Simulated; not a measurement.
# Elastic-constant calculation of ZrN (part 1 of 2)

ZrN (2 atoms in the cell), computed with DFT, r2SCAN, all-electron LAPW, scalar-relativistic; elastic constants from stresses of strained cells, no spin polarisation.

The structure derives from an entry of the Crystallography Open Database. It belongs to a series of runs on one base structure; here: at 20 GPa. Figures and captions count atoms from 1; the log counts them from 0 in places.

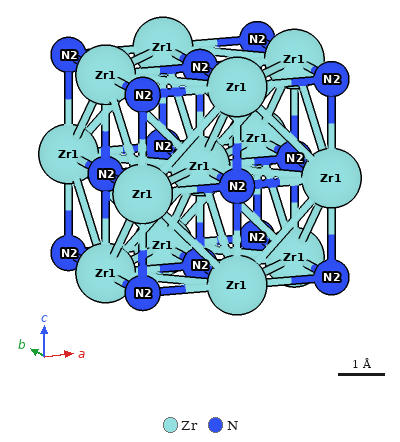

The input geometry (ball-and-stick view of the cell 4 times as large as that of the calculation, set on its symmetry axes, seen slightly off an axis; atoms are numbered from 1 in the order of the input). Near neighbours in the crystal (not all of them lie inside the picture): Zr has 6 N at 2.24 Å and 12 Zr at 3.17 Å; N has 6 Zr at 2.24 Å.

### The input
```yaml
crystal:
  lattice:
    - [0.0, 2.24317007438, 2.24317007438]
    - [2.24317007438, 0.0, 2.24317007438]
    - [2.24317007438, 2.24317007438, 0.0]
  atoms:
    - { symbol: Zr, position: [0.5, 0.5, 0.5] }
    - { symbol: "N", position: [0.0, 0.0, 0.0] }
kpoints:
  mp_grid: { grid: [16, 16, 16] }
scf:
  occupations: { method: fermi_dirac, width: 0.1 }
hamiltonian:
  xc: r2scan
  pseudopotentials: { kind: all_electron, lapw: { basis_error: 0.001 } }
elastic:
  mode: relaxed_ion
  stencil: four_point
  amplitude: 0.003
```

Command:
```bash
dft run input.yaml --threads 1 --pin off --max-ram 2560MiB --backend cpu --events-out ev --progress --plain --runs-dir out
```

### The program's output
```
LAPW: plane waves up to 9.039 Å⁻¹, error target 1.0e-3 eV per atom; small_component_spin mean_spin; N in spheres of 1.003 Å, 7 of its electrons in bands, Dirac shells []; Zr in spheres of 1.173 Å, 30 of its electrons in bands, Dirac shells [] (how accurate: hamiltonian.pseudopotentials.lapw.basis_error, Limitations)
Engine: dft, aarch64-unknown-linux-gnu
Pseudopotentials: kind: all_electron
Pseudopotential: Zr, LAPW, valence charge 30, lapw/all_electron/scalar/gaussian/Zr, Koelling and Harmon's equation, gaussian nucleus
Pseudopotential: N, LAPW, valence charge 7, lapw/all_electron/scalar/gaussian/N, Koelling and Harmon's equation, gaussian nucleus
Functional definition: r2SCAN
  parameter k0 = 0.174
  parameter k1 = 0.065
  parameter a1 = 4.9479
  exchange = r2scan_x(k0 = k0, k1 = k1, a1 = a1)
  correlation = r2scan_c
Crystal: 2 atoms, lattice volume = 22.574 Å³
Basis set: ecut = 311.3002950201707 eV, 283 PW (Γ), exchange–correlation at level 3
Bands: 23, of which v1, the nominal top of the filled ones, is band 19 counted from 1 (18 counted from 0)
Symmetry: 48 space group operations
Space group: Fm-3m (ITA 225), of the structure as read, at distance tolerance 2.8e-5 Å
k-points: 145 of 4096
Non-local potential: Zr, projectors of the file, none
Non-local potential: N, projectors of the file, none
Initial density: superposition of atomic densities (chi_scale 0.1, normalization cell, long waves kept (reshape's long-wave potential 0.00 eV rms))
Initial wavefunctions: plane waves of lowest kinetic energy (no species holds an atomic orbital)
Functional: x = r2scan, c = r2scan; τ floored in thin density (d = 2e-4 eV/Å³)
iter 1 solved again at ethr=1.25e-2 eV; its pass at ethr=1.00e-1 eV (dr2=4.61e0 eV) is discarded
SCF iter   1: F=—  HF=-99438.973411 eV  |F-HF|=—  |Δ(HF+E_count)|=         —  Δρ=1.26e-1  dr2=4.61e0  dr2_τ=1.14e0  ethr=1.25e-2  ⟨swp⟩=2.0  Hψ=22568  notcnv=0
preconditioner: auto → Kerker (q_TF=auto, 2.962 Å⁻¹)  [metal: Δε(μ)=0.049 eV  Ē_g=20.819 eV  σ=0.100 eV  W_gap=0.12  n_scr=14 (ndim 8)  ℏωp=30.3 eV  f_vac=0.000  D(μ)=0.58/eV (n_scr^D=0)]
iter 2 solved again at ethr=7.38e-4 eV; its pass at ethr=1.25e-2 eV (dr2=2.73e-1 eV) is discarded
SCF iter   2: F=—  HF=-99437.058561 eV  |F-HF|=—  |Δ(HF+E_count)|=    1.91e0  Δρ=3.01e-2  dr2=2.72e-1  dr2_τ=5.16e-1  ethr=7.38e-4  ⟨swp⟩=2.0  Hψ=15977  notcnv=0
SCF iter   3: F=—  HF=-99437.168296 eV  |F-HF|=—  |Δ(HF+E_count)|=         —  Δρ=3.32e-2  dr2=3.56e-1  dr2_τ=3.45e-2  ethr=7.36e-4  ⟨swp⟩=2.0  Hψ=10107  notcnv=0
the basis was enlarged: its passes take 420.8 KiB over the memory plan, 1 of 1 planned eigensolver slots
SCF iter   4: F=—  HF=-99437.205554 eV  |F-HF|=—  |Δ(HF+E_count)|=   3.73e-2  Δρ=7.91e-3  dr2=1.52e-2  dr2_τ=1.82e-1  ethr=7.36e-4  ⟨swp⟩=2.0  Hψ=9459  notcnv=0
SCF iter   5: F=—  HF=-99437.214835 eV  |F-HF|=—  |Δ(HF+E_count)|=   9.28e-3  Δρ=2.35e-3  dr2=1.10e-3  dr2_τ=3.52e-3  ethr=4.10e-5  ⟨swp⟩=2.8  Hψ=9768  notcnv=0
SCF iter   6: F=—  HF=-99437.215833 eV  |F-HF|=—  |Δ(HF+E_count)|=   9.98e-4  Δρ=7.53e-4  dr2=9.88e-5  dr2_τ=2.56e-4  ethr=2.96e-6  ⟨swp⟩=3.0  Hψ=10044  notcnv=0
SCF iter   7: F=—  HF=-99437.216070 eV  |F-HF|=—  |Δ(HF+E_count)|=   2.37e-4  Δρ=2.72e-4  dr2=1.49e-5  dr2_τ=1.36e-5  ethr=2.67e-7  ⟨swp⟩=3.0  Hψ=10468  notcnv=0
SCF iter   8: F=—  HF=-99437.216099 eV  |F-HF|=—  |Δ(HF+E_count)|=   2.93e-5  Δρ=9.66e-5  dr2=2.72e-6  dr2_τ=7.54e-7  ethr=4.03e-8  ⟨swp⟩=3.0  Hψ=10505  notcnv=0
SCF iter   9: F=—  HF=-99437.216099 eV  |F-HF|=—  |Δ(HF+E_count)|=   3.10e-7  Δρ=2.37e-5  dr2=1.36e-7  dr2_τ=2.42e-8  ethr=7.36e-9  ⟨swp⟩=2.6  Hψ=9724  notcnv=0
SCF iter  10: F=—  HF=-99437.216099 eV  |F-HF|=—  |Δ(HF+E_count)|=   9.30e-8  Δρ=6.31e-6  dr2=1.05e-8  dr2_τ=4.22e-9  ethr=3.66e-10  ⟨swp⟩=3.0  Hψ=10042  notcnv=0
SCF iter  11: F=—  HF=-99437.216099 eV  |F-HF|=—  |Δ(HF+E_count)|=   7.99e-9  Δρ=1.12e-6  dr2=3.08e-10  dr2_τ=1.70e-11  ethr=2.84e-11  ⟨swp⟩=3.0  Hψ=10005  notcnv=0
SCF iter  12: F=—  HF=-99437.216099 eV  |F-HF|=—  |Δ(HF+E_count)|=  1.16e-10  Δρ=2.74e-7  dr2=1.77e-11  dr2_τ=2.58e-11  ethr=6.00e-12 (applied; sched 1.00e-12)  ⟨swp⟩=2.0  Hψ=9594  notcnv=0
SCF iter  13: F=—  HF=-99437.216099 eV  |F-HF|=—  |Δ(HF+E_count)|=  2.04e-10  Δρ=2.25e-8  dr2=6.52e-14  dr2_τ=6.84e-13  ethr=6.00e-12 (applied; sched 1.00e-12)  ⟨swp⟩=2.0  Hψ=9594  notcnv=0
SCF iter  14: F=-99437.216099 eV  HF=-99437.216099 eV  |F-HF|=4.37e-11  |Δ(HF+E_count)|=  1.46e-11  Δρ=1.14e-8  dr2=5.02e-15  dr2_τ=1.11e-14  ethr=6.00e-12 (applied; sched 1.00e-12)  ⟨swp⟩=2.0  Hψ=9594  notcnv=0
SCF 1 converged in 14 iterations: F = -99437.216099 eV  dr2 = 5.02e-15
Initial density: handed on by an earlier stage of this run
Initial wavefunctions: those handed on with the density
iter 1 solved again at ethr=1.00e-12 eV; its pass at ethr=1.00e-1 eV (dr2=6.91e-12 eV) is discarded
SCF iter   1: F=—  HF=-99437.216100 eV  |F-HF|=—  |Δ(HF+E_count)|=         —  Δρ=3.02e-7  dr2=1.01e-11  dr2_τ=7.37e-12  ethr=6.09e-12 (applied; sched 1.00e-12)  ⟨swp⟩=4.1  Hψ=16604  notcnv=0
preconditioner: auto → Kerker (q_TF=auto, 2.962 Å⁻¹)  [metal: Δε(μ)=0.028 eV  Ē_g=20.186 eV  σ=0.100 eV  W_gap=0.07  n_scr=14 (ndim 8)  ℏωp=30.3 eV  f_vac=0.000  D(μ)=0.58/eV (n_scr^D=0)]
SCF iter   2: F=—  HF=-99437.216099 eV  |F-HF|=—  |Δ(HF+E_count)|=   1.11e-6  Δρ=2.02e-7  dr2=7.27e-12  dr2_τ=7.52e-12  ethr=6.78e-12 (applied; sched 1.00e-12)  ⟨swp⟩=3.0  Hψ=10885  notcnv=0
SCF iter   3: F=—  HF=-99437.216099 eV  |F-HF|=—  |Δ(HF+E_count)|=  1.02e-10  Δρ=1.16e-7  dr2=1.70e-12  dr2_τ=1.34e-12  ethr=6.00e-12 (applied; sched 1.00e-12)  ⟨swp⟩=2.0  Hψ=9594  notcnv=0
SCF iter   4: F=—  HF=-99437.216099 eV  |F-HF|=—  |Δ(HF+E_count)|=  7.28e-11  Δρ=7.28e-8  dr2=5.68e-13  dr2_τ=4.21e-13  ethr=6.00e-12 (applied; sched 1.00e-12)  ⟨swp⟩=2.0  Hψ=9594  notcnv=0
SCF iter   5: F=—  HF=-99437.216099 eV  |F-HF|=—  |Δ(HF+E_count)|=  5.82e-11  Δρ=5.27e-8  dr2=3.04e-13  dr2_τ=1.74e-13  ethr=6.00e-12 (applied; sched 1.00e-12)  ⟨swp⟩=2.0  Hψ=9594  notcnv=0
SCF iter   6: F=—  HF=-99437.216099 eV  |F-HF|=—  |Δ(HF+E_count)|=  1.60e-10  Δρ=3.93e-8  dr2=1.70e-13  dr2_τ=1.17e-13  ethr=6.00e-12 (applied; sched 1.00e-12)  ⟨swp⟩=2.0  Hψ=9594  notcnv=0
SCF iter   7: F=-99437.216099 eV  HF=-99437.216099 eV  |F-HF|=2.91e-11  |Δ(HF+E_count)|=  8.73e-11  Δρ=2.35e-8  dr2=6.18e-14  dr2_τ=3.71e-14  ethr=6.00e-12 (applied; sched 1.00e-12)  ⟨swp⟩=2.0  Hψ=9594  notcnv=0
SCF 2 converged in 7 iterations: F = -99437.216099 eV  dr2 = 6.18e-14
Crystal: 2 atoms, lattice volume = 22.439 Å³
Basis set: ecut = 312.55175559517465 eV, 283 PW (Γ), exchange–correlation at level 3
Symmetry: 16 space group operations
k-points: 349 of 4096
Initial wavefunctions: plane waves of lowest kinetic energy (no species holds an atomic orbital; no wavefunctions were taken with the density)
iter 1 solved again at ethr=5.54e-7 eV; its pass at ethr=1.00e-1 eV (dr2=2.05e-4 eV) is discarded
SCF iter   1: F=—  HF=-99437.197387 eV  |F-HF|=—  |Δ(HF+E_count)|=         —  Δρ=9.58e-4  dr2=2.01e-4  dr2_τ=8.94e-5  ethr=5.54e-7  ⟨swp⟩=4.2  Hψ=64603  notcnv=0
preconditioner: auto → Kerker (q_TF=auto, 2.965 Å⁻¹)  [metal: Δε(μ)=0.017 eV  Ē_g=20.235 eV  σ=0.100 eV  W_gap=0.04  n_scr=14 (ndim 8)  ℏωp=30.4 eV  f_vac=0.000  D(μ)=0.58/eV (n_scr^D=0)]
SCF iter   2: F=—  HF=-99437.197339 eV  |F-HF|=—  |Δ(HF+E_count)|=   4.82e-5  Δρ=6.26e-4  dr2=8.92e-5  dr2_τ=6.52e-6  ethr=5.43e-7  ⟨swp⟩=2.0  Hψ=23021  notcnv=0
SCF iter   3: F=—  HF=-99437.197313 eV  |F-HF|=—  |Δ(HF+E_count)|=   2.58e-5  Δρ=2.04e-4  dr2=9.97e-6  dr2_τ=2.21e-6  ethr=2.41e-7  ⟨swp⟩=2.0  Hψ=23021  notcnv=0
SCF iter   4: F=—  HF=-99437.197312 eV  |F-HF|=—  |Δ(HF+E_count)|=   1.27e-6  Δρ=9.71e-5  dr2=2.37e-6  dr2_τ=7.11e-7  ethr=2.69e-8  ⟨swp⟩=2.2  Hψ=23104  notcnv=0
iter 5 solved again at ethr=3.81e-10 eV; its pass at ethr=6.42e-9 eV (dr2=1.41e-7 eV) is discarded
SCF iter   5: F=—  HF=-99437.197313 eV  |F-HF|=—  |Δ(HF+E_count)|=   1.14e-6  Δρ=2.53e-5  dr2=1.41e-7  dr2_τ=1.92e-6  ethr=3.81e-10  ⟨swp⟩=2.0  Hψ=39414  notcnv=0
SCF iter   6: F=—  HF=-99437.197313 eV  |F-HF|=—  |Δ(HF+E_count)|=   6.73e-8  Δρ=1.04e-5  dr2=1.66e-8  dr2_τ=1.89e-8  ethr=3.81e-10  ⟨swp⟩=2.9  Hψ=23505  notcnv=0
SCF iter   7: F=—  HF=-99437.197313 eV  |F-HF|=—  |Δ(HF+E_count)|=   1.44e-8  Δρ=3.24e-6  dr2=1.63e-9  dr2_τ=3.64e-9  ethr=4.49e-11  ⟨swp⟩=3.0  Hψ=24359  notcnv=0
SCF iter   8: F=—  HF=-99437.197313 eV  |F-HF|=—  |Δ(HF+E_count)|=   2.40e-9  Δρ=6.04e-7  dr2=6.43e-11  dr2_τ=5.14e-11  ethr=6.43e-12 (applied; sched 4.40e-12)  ⟨swp⟩=3.0  Hψ=24644  notcnv=0
SCF iter   9: F=—  HF=-99437.197313 eV  |F-HF|=—  |Δ(HF+E_count)|=  1.02e-10  Δρ=1.97e-7  dr2=7.79e-12  dr2_τ=1.11e-11  ethr=6.00e-12 (applied; sched 1.00e-12)  ⟨swp⟩=2.0  Hψ=23023  notcnv=0
SCF iter  10: F=—  HF=-99437.197313 eV  |F-HF|=—  |Δ(HF+E_count)|=  4.37e-11  Δρ=6.05e-8  dr2=7.36e-13  dr2_τ=8.19e-13  ethr=6.00e-12 (applied; sched 1.00e-12)  ⟨swp⟩=2.0  Hψ=23023  notcnv=0
SCF iter  11: F=-99437.197313 eV  HF=-99437.197313 eV  |F-HF|=2.91e-11  |Δ(HF+E_count)|=  1.46e-10  Δρ=1.64e-8  dr2=3.56e-14  dr2_τ=1.85e-14  ethr=6.00e-12 (applied; sched 1.00e-12)  ⟨swp⟩=2.0  Hψ=23023  notcnv=0
SCF 3 converged in 11 iterations: F = -99437.197313 eV  dr2 = 3.56e-14
Crystal: 2 atoms, lattice volume = 22.507 Å³
Basis set: ecut = 311.9244562738031 eV, 283 PW (Γ), exchange–correlation at level 3
iter 1 solved again at ethr=1.45e-7 eV; its pass at ethr=1.00e-1 eV (dr2=5.37e-5 eV) is discarded
SCF iter   1: F=—  HF=-99437.207212 eV  |F-HF|=—  |Δ(HF+E_count)|=         —  Δρ=4.76e-4  dr2=5.00e-5  dr2_τ=2.13e-5  ethr=1.45e-7  ⟨swp⟩=5.0  Hψ=68119  notcnv=0
preconditioner: auto → Kerker (q_TF=auto, 2.964 Å⁻¹)  [metal: Δε(μ)=0.015 eV  Ē_g=20.216 eV  σ=0.100 eV  W_gap=0.04  n_scr=14 (ndim 8)  ℏωp=30.3 eV  f_vac=0.000  D(μ)=0.58/eV (n_scr^D=0)]
SCF iter   2: F=—  HF=-99437.207198 eV  |F-HF|=—  |Δ(HF+E_count)|=   1.31e-5  Δρ=3.12e-4  dr2=2.22e-5  dr2_τ=1.67e-6  ethr=1.35e-7  ⟨swp⟩=2.0  Hψ=23049  notcnv=0
SCF iter   3: F=—  HF=-99437.207192 eV  |F-HF|=—  |Δ(HF+E_count)|=   6.22e-6  Δρ=9.96e-5  dr2=2.39e-6  dr2_τ=4.98e-7  ethr=6.01e-8  ⟨swp⟩=2.0  Hψ=23049  notcnv=0
SCF iter   4: F=—  HF=-99437.207192 eV  |F-HF|=—  |Δ(HF+E_count)|=   2.53e-7  Δρ=4.80e-5  dr2=5.84e-7  dr2_τ=1.77e-7  ethr=6.47e-9  ⟨swp⟩=2.2  Hψ=23129  notcnv=0
iter 5 solved again at ethr=9.81e-11 eV; its pass at ethr=1.58e-9 eV (dr2=3.63e-8 eV) is discarded
SCF iter   5: F=—  HF=-99437.207192 eV  |F-HF|=—  |Δ(HF+E_count)|=   2.63e-7  Δρ=1.28e-5  dr2=3.63e-8  dr2_τ=4.05e-7  ethr=9.81e-11  ⟨swp⟩=2.0  Hψ=39433  notcnv=0
SCF iter   6: F=—  HF=-99437.207192 eV  |F-HF|=—  |Δ(HF+E_count)|=   2.07e-8  Δρ=5.09e-6  dr2=4.04e-9  dr2_τ=5.74e-9  ethr=9.81e-11  ⟨swp⟩=2.8  Hψ=23515  notcnv=0
SCF iter   7: F=—  HF=-99437.207192 eV  |F-HF|=—  |Δ(HF+E_count)|=   2.81e-9  Δρ=1.59e-6  dr2=3.88e-10  dr2_τ=1.16e-9  ethr=1.09e-11  ⟨swp⟩=3.0  Hψ=24428  notcnv=0
SCF iter   8: F=—  HF=-99437.207192 eV  |F-HF|=—  |Δ(HF+E_count)|=   1.09e-9  Δρ=3.01e-7  dr2=1.59e-11  dr2_τ=1.35e-11  ethr=6.09e-12 (applied; sched 1.05e-12)  ⟨swp⟩=2.4  Hψ=23217  notcnv=0
SCF iter   9: F=—  HF=-99437.207192 eV  |F-HF|=—  |Δ(HF+E_count)|=  1.60e-10  Δρ=9.90e-8  dr2=1.95e-12  dr2_τ=2.17e-12  ethr=6.00e-12 (applied; sched 1.00e-12)  ⟨swp⟩=2.0  Hψ=23049  notcnv=0
SCF iter  10: F=—  HF=-99437.207192 eV  |F-HF|=—  |Δ(HF+E_count)|=  2.76e-10  Δρ=3.02e-8  dr2=1.77e-13  dr2_τ=1.88e-13  ethr=6.00e-12 (applied; sched 1.00e-12)  ⟨swp⟩=2.0  Hψ=23049  notcnv=0
SCF iter  11: F=-99437.207192 eV  HF=-99437.207192 eV  |F-HF|=4.37e-11  |Δ(HF+E_count)|=  1.60e-10  Δρ=1.02e-8  dr2=9.49e-15  dr2_τ=7.70e-15  ethr=6.00e-12 (applied; sched 1.00e-12)  ⟨swp⟩=2.0  Hψ=23049  notcnv=0
SCF 4 converged in 11 iterations: F = -99437.207192 eV  dr2 = 9.49e-15
Crystal: 2 atoms, lattice volume = 22.642 Å³
Basis set: ecut = 310.6792467923174 eV, 283 PW (Γ), exchange–correlation at level 3
iter 1 solved again at ethr=1.42e-7 eV; its pass at ethr=1.00e-1 eV (dr2=5.25e-5 eV) is discarded
SCF iter   1: F=—  HF=-99437.224082 eV  |F-HF|=—  |Δ(HF+E_count)|=         —  Δρ=4.71e-4  dr2=4.96e-5  dr2_τ=2.05e-5  ethr=1.42e-7  ⟨swp⟩=5.0  Hψ=68189  notcnv=0
preconditioner: auto → Kerker (q_TF=auto, 2.961 Å⁻¹)  [metal: Δε(μ)=0.005 eV  Ē_g=20.175 eV  σ=0.100 eV  W_gap=0.01  n_scr=14 (ndim 8)  ℏωp=30.2 eV  f_vac=0.000  D(μ)=0.58/eV (n_scr^D=0)]
SCF iter   2: F=—  HF=-99437.224070 eV  |F-HF|=—  |Δ(HF+E_count)|=   1.29e-5  Δρ=3.09e-4  dr2=2.21e-5  dr2_τ=1.49e-6  ethr=1.34e-7  ⟨swp⟩=2.0  Hψ=23090  notcnv=0
SCF iter   3: F=—  HF=-99437.224063 eV  |F-HF|=—  |Δ(HF+E_count)|=   6.26e-6  Δρ=9.61e-5  dr2=2.25e-6  dr2_τ=4.76e-7  ethr=5.98e-8  ⟨swp⟩=2.0  Hψ=23090  notcnv=0
SCF iter   4: F=—  HF=-99437.224063 eV  |F-HF|=—  |Δ(HF+E_count)|=   1.53e-7  Δρ=4.68e-5  dr2=5.64e-7  dr2_τ=1.87e-7  ethr=6.08e-9  ⟨swp⟩=2.2  Hψ=23168  notcnv=0
iter 5 solved again at ethr=1.02e-10 eV; its pass at ethr=1.52e-9 eV (dr2=3.78e-8 eV) is discarded
SCF iter   5: F=—  HF=-99437.224063 eV  |F-HF|=—  |Δ(HF+E_count)|=   2.40e-7  Δρ=1.29e-5  dr2=3.79e-8  dr2_τ=4.45e-7  ethr=1.02e-10  ⟨swp⟩=2.0  Hψ=39471  notcnv=0
SCF iter   6: F=—  HF=-99437.224063 eV  |F-HF|=—  |Δ(HF+E_count)|=   1.20e-8  Δρ=5.20e-6  dr2=4.19e-9  dr2_τ=3.47e-9  ethr=1.02e-10  ⟨swp⟩=2.8  Hψ=23502  notcnv=0
SCF iter   7: F=—  HF=-99437.224063 eV  |F-HF|=—  |Δ(HF+E_count)|=   4.13e-9  Δρ=1.60e-6  dr2=3.89e-10  dr2_τ=9.17e-10  ethr=1.13e-11  ⟨swp⟩=3.0  Hψ=24549  notcnv=0
SCF iter   8: F=—  HF=-99437.224063 eV  |F-HF|=—  |Δ(HF+E_count)|=  1.89e-10  Δρ=2.99e-7  dr2=1.54e-11  dr2_τ=1.78e-11  ethr=6.09e-12 (applied; sched 1.05e-12)  ⟨swp⟩=2.4  Hψ=23255  notcnv=0
SCF iter   9: F=—  HF=-99437.224063 eV  |F-HF|=—  |Δ(HF+E_count)|=  3.06e-10  Δρ=9.86e-8  dr2=1.90e-12  dr2_τ=2.79e-12  ethr=6.01e-12 (applied; sched 1.00e-12)  ⟨swp⟩=2.0  Hψ=23090  notcnv=0
SCF iter  10: F=—  HF=-99437.224063 eV  |F-HF|=—  |Δ(HF+E_count)|=  2.62e-10  Δρ=2.99e-8  dr2=1.84e-13  dr2_τ=1.77e-13  ethr=6.01e-12 (applied; sched 1.00e-12)  ⟨swp⟩=2.0  Hψ=23090  notcnv=0
SCF iter  11: F=-99437.224063 eV  HF=-99437.224063 eV  |F-HF|=0.00e0  |Δ(HF+E_count)|=  7.28e-11  Δρ=1.02e-8  dr2=9.72e-15  dr2_τ=4.82e-15  ethr=6.01e-12 (applied; sched 1.00e-12)  ⟨swp⟩=2.0  Hψ=23090  notcnv=0
SCF 5 converged in 11 iterations: F = -99437.224063 eV  dr2 = 9.72e-15
Crystal: 2 atoms, lattice volume = 22.710 Å³
Basis set: ecut = 310.0612868222381 eV, 283 PW (Γ), exchange–correlation at level 3
iter 1 solved again at ethr=5.41e-7 eV; its pass at ethr=1.00e-1 eV (dr2=2.00e-4 eV) is discarded
```

The r2SCAN elastic-constant run behind this (2 atoms in its input) took 8.9 min on one thread of Arm Neoverse V2, with a peak memory of 1.4 GiB. The host was shared, so the time is rough. The program was a development build.
